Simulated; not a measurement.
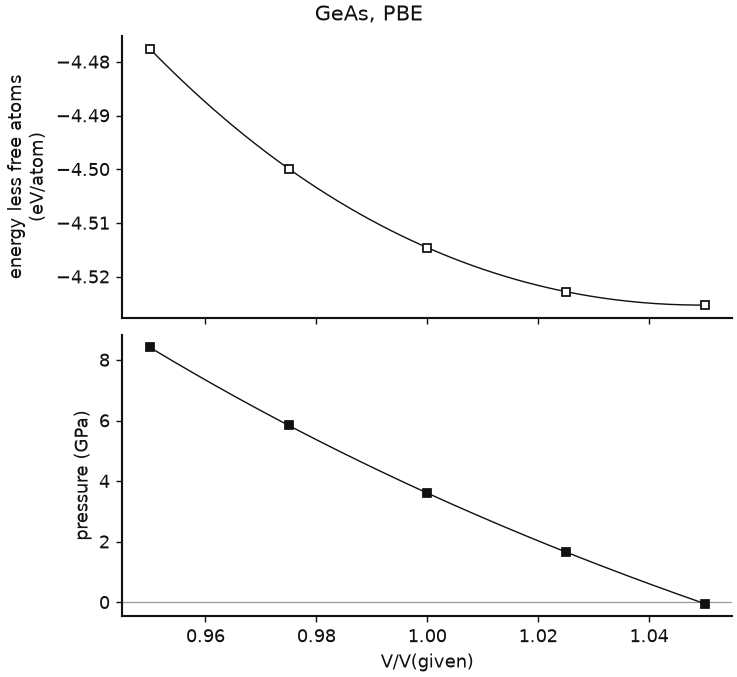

Caption: Energy less free atoms and pressure against V/V(given) for GeAs, space group I4mm (No. 107).

V(given) is 20.12 Å³/atom.

The energy less free atoms falls from −4.4776 eV/atom at V/V(given) 0.950 to −4.5253 eV/atom at 1.050. The pressure falls from 8.411 GPa at V/V(given) 0.950 to −0.044 GPa at 1.050. The volume at zero pressure from a fit of the pressures is 21.1 Å³/atom. The bulk modulus from that fit is 65.7 GPa.

Calculation: periodic Kohn-Sham DFT of a crystal at fixed atoms, scaled to the stated factor times the given cell; pressure positive in compression, energy less spherical unpolarised free atoms. Level: PBE.

- method: all-electron LAPW
- relativity: scalar
- k mesh: 14×14×14
- occupations: Fermi–Dirac
- smearing width: 0.05 eV
- basis error target: 0.5 (meV/atom)
- nucleus: Gaussian

Cell as given: a = 3.925 Å, b = 3.925 Å, c = 3.925 Å, α = 123.51°, β = 123.51°, γ = 84.03°; 2 atoms.

Limits of the calculation: the atomic fractions, and in a volume scan the shape, are frozen while scaling, which makes layered, chain and framework solids too stiff.

One of the inputs:
```
crystal:
  lattice:
    - [-1.8575, 1.8575, 2.916]
    - [1.8575, -1.8575, 2.916]
    - [1.8575, 1.8575, -2.916]
  atoms:
    - { symbol: Ge, position: [0.0, 0.0, 0.0] }
    - { symbol: As, position: [0.414, 0.414, 0.0] }
kpoints:
  mp_grid: { grid: [14, 14, 14] }
  band_path:
    path:
      - [0.0, 0.0, 0.0]
      - [0.0, 0.0, 0.5]
      - [0.25, 0.25, 0.25]
      - [0.0, 0.5, 0.0]
      - [0.0, 0.0, 0.0]
      - [0.5, 0.5, -0.5]
      - [0.3514431238, 0.6485568762, -0.3514431238]
      - [-0.3514431238, 0.3514431238, 0.3514431238]
      - [0.0, 0.0, 0.0]
    npoints: 14
scf:
  occupations: { method: fermi_dirac, width: 0.05 }
hamiltonian:
  xc: pbe
  pseudopotentials: { kind: all_electron, lapw: { basis_error: 0.0005 } }
output:
  forces: true
  stress: true
  eigenvalues: true
  populations: true
  dos: { projected: true, de: 0.2, e_range: [-14, 8] }
```

Run as:
```bash
dft run input.yaml --threads 1 --pin off --max-ram 2048MiB --backend cpu --events-out ev --progress --plain --runs-dir out
```

Cost: 5 timed runs behind this (inputs of 2 atoms) took 2.3 to 2.6 min of wall time each (median 2.5 min), on one thread of Arm Neoverse V1. The hosts were shared, and the program was a development build.
